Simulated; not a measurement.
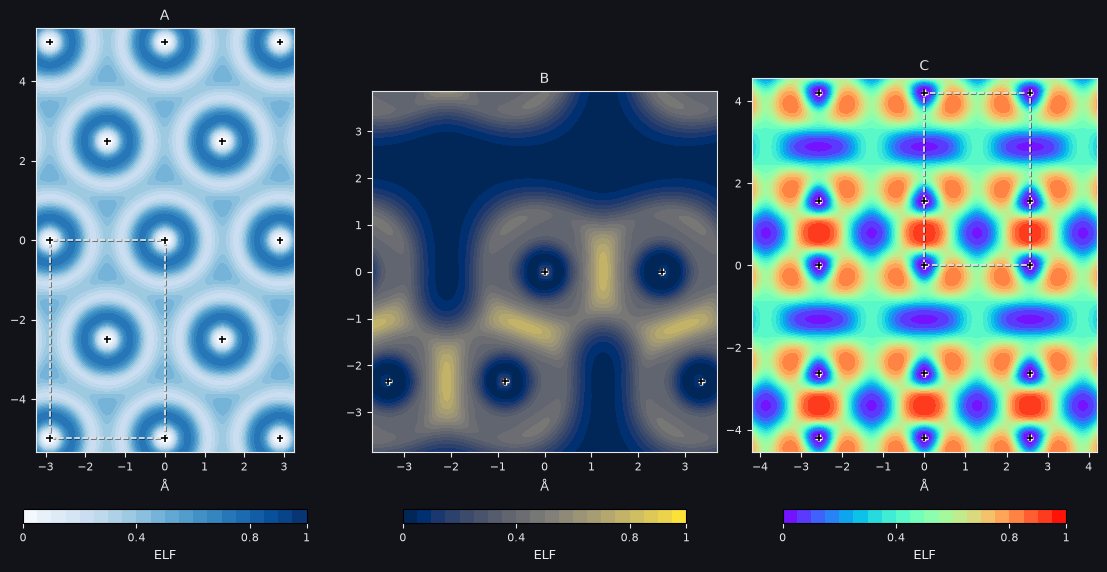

The ELF of 3 systems, each on a plane through atoms (crosses mark nuclei in the plane).

Computed with DFT, PBE, PAW with the program's default frozen-core files, scalar-relativistic.

System 1: W, the (011̄) plane of the conventional cell. Space group I4/mmm; changed on purpose from its base cell (equal xx and yy strain of +1 %, PAW files); computed pressure about −10 GPa in this cell.

System 2: C, the (100) plane of the conventional cell. Space group P6₃/mmc; computed pressure about −20 GPa in this cell.

System 3: Ge, the (110) plane of the conventional cell. Space group P6₃/mmc; a cell that goes back to a database of computed crystals (as listed there, or changed since), not necessarily the ambient phase.

```
CELL_PARAMETERS angstrom
4.05019 0.00000 0.00000
-2.02510 3.50757 0.00000
0.00000 0.00000 6.68622
ATOMIC_POSITIONS crystal
Ge 0.66667 0.33333 0.06290
Ge 0.33333 0.66667 0.56290
Ge 0.66667 0.33333 0.43710
Ge 0.33333 0.66667 0.93710
```

**Which map belongs to which system?**

Panel A is system 1, W: the plane holds W. W–W (2.89 Å): the ELF is about 0.35 at the midpoint. Panel B is system 3, Ge: the plane holds Ge. Ge–Ge (2.49 Å): the ELF peaks at about 0.80 between the atoms; localised, covalent bonding. Panel C is system 2, C: the plane holds C. C–C (1.57 Å): the ELF peaks at about 0.95 between the atoms, as expected for a shared electron pair.

Run times: 3 timed runs behind this took 1.8 to 6.1 s of wall time each, on one thread of Intel Xeon 6975P-C (Granite Rapids). Launch command of the longest: `dft run input.yaml --threads 1 --pin off --max-ram 4096MiB --backend cpu --events-out ev --progress --plain --runs-dir out`. The hosts were shared, and the program was a development build.
